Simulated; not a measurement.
# Rb: 8 runs along one coordinate

System: Rb (Fmmm, 1 atom in the cell).
Method: DFT LDA, scalar-relativistic, plane waves, PAW, no spin polarisation.

The 8 runs differ only in the geometry, by a strain of the cell at fixed fractional positions. Against run 5, the strain is εyy = −0.03 η, εyz = η and εzz = −0.03 η. The structure derives from an entry of the Crystallography Open Database.

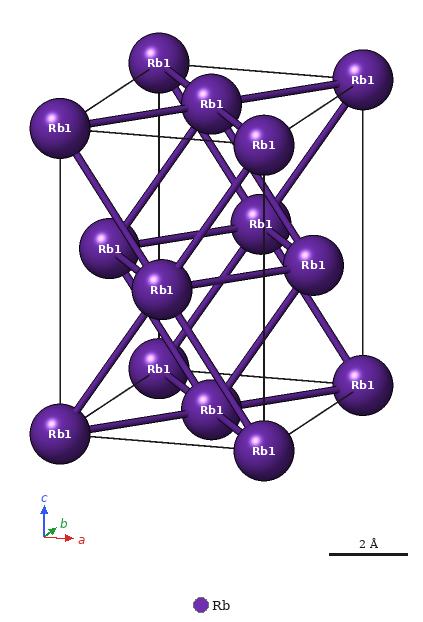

Figure 1. The structure of run 5 (ball-and-stick view of the cell 4 times as large as that of the calculation, set on its symmetry axes, seen slightly off an axis; atoms are numbered from 1 in the order of the input).

**Input of run 5**
```yaml
crystal:
  lattice:
    - [-2.806, 2.8848486, 2.8848486]
    - [2.806, -2.7271514, 2.7271514]
    - [2.806, 2.7271514, -2.7271514]
  atoms:
    - { symbol: Rb, position: [0.0, 0.0, 0.0] }
basis:
  ecutwfc: 420
kpoints:
  mp_grid: { grid: [12, 12, 12] }
hamiltonian:
  xc: lda
scf:
  occupations: { method: gaussian, width: 0.15 }
output:
  forces: true
  stress: true
  eigenvalues: true
```

Command:
```bash
dft run input.yaml --threads 1 --pin off --max-ram 1228MiB --backend cpu --events-out ev --progress --plain --runs-dir out
```

Lattice vectors (Å) and fractional positions of run 5:
```
  -2.806000    2.884849    2.884849
   2.806000   -2.727151    2.727151
   2.806000    2.727151   -2.727151
Rb  0.000000  0.000000  0.000000
```

Run 3 differs from it as follows:
```diff
-    - [-2.806, 2.8848486, 2.8848486]
-    - [2.806, -2.7271514, 2.7271514]
-    - [2.806, 2.7271514, -2.7271514]
+    - [-2.806, 2.8322361, 2.8322361]
+    - [2.806, -2.7797639, 2.7797639]
+    - [2.806, 2.7797639, -2.7797639]
```

**Results, with one run withheld**

| run | strain parameter η (%) | free energy per atom, from the lowest run given (meV) | pressure (GPa) |
| --- | --- | --- | --- |
| 1 | −10.3181 | 8.60 | −0.32 |
| 2 | −6.5652 | 1.69 | −0.35 |
| 3 | −1.8765 | ? | ? |
| 4 | −0.9357 | 0.00 | −0.36 |
| 5 | 0.0000 | 0.70 | −0.35 |
| 6 | 1.8765 | 2.96 | −0.35 |
| 7 | 2.8172 | 4.54 | −0.34 |
| 8 | 3.7530 | 6.41 | −0.33 |

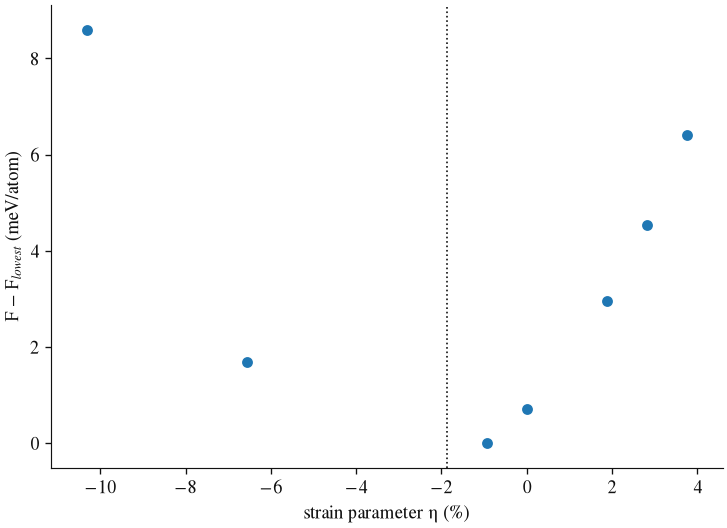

Figure 2. Free energy per atom of the runs given; the dotted line marks run 3.

Fit the runs given and predict run 3.

A cubic polynomial in the coordinate, fitted to the 7 runs given, misses them by at most 0.02 meV per atom. With x = η + 1.3389, it reads F = −0.2361 + 0.47995 x + 0.16206 x² − 0.00010716 x³ (meV per atom). At run 3 it gives −0.45 meV per atom, and the run itself gives −0.42. The fit has its minimum at η = −2.8175 %.

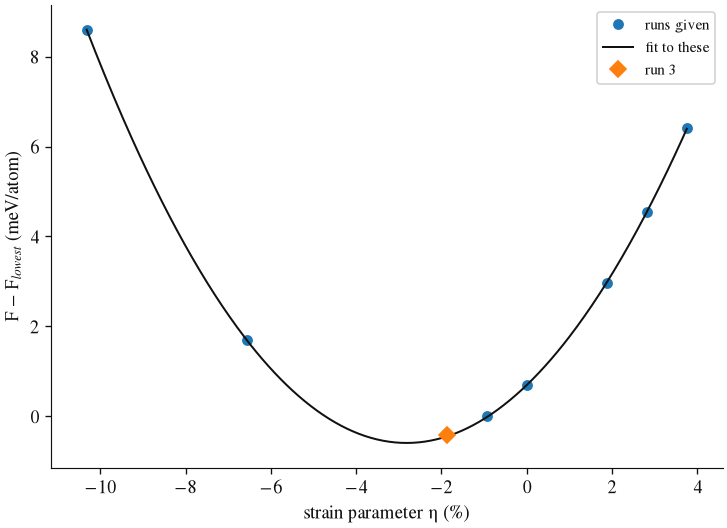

Figure 3. The fit and the withheld run.

**Output, shortened to warnings, some set-up lines, iterations and results (run 3)**
```
Basis set: ecut = 420 eV, 1733 PW (Γ)
Symmetry: 8 space group operations
k-points: 280 of 1728
Initial density: superposition of atomic densities (neutral atoms: chi_scale 0, normalization atom), corrected by the library's trained network
[...]
SCF iter   1: F=—  HF=-3170.746740 eV  |F-HF|=—  |Δ(HF+E_count)|=         —  Δρ=2.65e-3  dr2=2.49e-3  ethr=1.77e-3  ⟨swp⟩=7.2  Hψ=20693  notcnv=0
SCF iter   2: F=—  HF=-3170.746919 eV  |F-HF|=—  |Δ(HF+E_count)|=   1.79e-4  Δρ=1.38e-3  dr2=7.31e-4  ethr=2.77e-5  ⟨swp⟩=1.8  Hψ=5341  notcnv=0
SCF iter   3: F=—  HF=-3170.746972 eV  |F-HF|=—  |Δ(HF+E_count)|=   5.31e-5  Δρ=1.61e-4  dr2=3.17e-5  ethr=8.13e-6  ⟨swp⟩=2.2  Hψ=3783  notcnv=0
SCF iter   4: F=—  HF=-3170.746993 eV  |F-HF|=—  |Δ(HF+E_count)|=   2.10e-5  Δρ=9.07e-5  dr2=7.45e-6  ethr=3.52e-7  ⟨swp⟩=2.0  Hψ=3744  notcnv=0
SCF iter   5: F=—  HF=-3170.746994 eV  |F-HF|=—  |Δ(HF+E_count)|=   1.24e-6  Δρ=3.32e-5  dr2=1.75e-6  ethr=8.28e-8  ⟨swp⟩=2.0  Hψ=3429  notcnv=0
SCF iter   6: F=-3170.746995 eV  HF=-3170.746995 eV  |F-HF|=4.20e-8  |Δ(HF+E_count)|=   1.29e-7  Δρ=5.94e-6  dr2=7.84e-8  ethr=1.11e-9  ⟨swp⟩=4.8  Hψ=14942  notcnv=0
SCF 1 converged in 6 iterations: F = -3170.746995 eV  dr2 = 7.84e-8
SCF converged after 6 iterations
Free energy (F): -3170.746995 eV
Harris-Foulkes:  -3170.746995 eV  (|F-HF|=4.20e-8)
Internal energy: -3170.735558 eV  (E = F + TS)
E sigma→0 (E₀):  -3170.741276 eV
Entropy (-TS):   -0.011436 eV (-11.436 meV/atom)
Fermi energy:    1.837056 eV
--- Per-component energies (eV) ---
  E_band       = -119.431484
  E_kinetic    = 190.903139
  E_local      = -707.138663  (includes V_loc(G=0)·N_el)
  E_nonlocal   = 177.934837
  E_hartree    = 196.470460
  E_xc         = -127.352652
  E_vxc        = -134.148619  (∫ρ·V_xc dr)
  E_paw        = -2523.645955  (= ΣΔE_a)
  E_vpaw       = -39.916170  (= ΣTr[D̂ρ^β])
  E_aug_tail   = -0.000002  (compensation charges beyond the density's cutoff)
  E_ewald      = -378.177982
  E_core_change = 0.271259  (= ΣΔE_core)
  E_smearing   = -0.011436  (= −TS)
  E_closure    = -0.000000  (closes the sum)
  Σ components = -3170.746995   (vs F -3170.746995, Δ=0.00e0)
--- Forces (eV/Å), atoms counted from 1 ---
  atom   1  Rb     0.00000000     0.00000000    -0.00000000
  max |Σ_I F_I| component: 4.93e-32 eV/Å
--- Stress (GPa, compression-positive) ---
       -0.358346      -0.000000      -0.000000
       -0.000000      -0.358979      -0.030450
       -0.000000      -0.030450      -0.358979
  P = ⅓ Tr σ = -0.3588 GPa (-3.588 kbar)
```

Cost: 8 timed runs behind this (LDA single point) took 12 to 13 s of wall time each (median 13 s), on one thread (processor not recorded). The program was a development build.
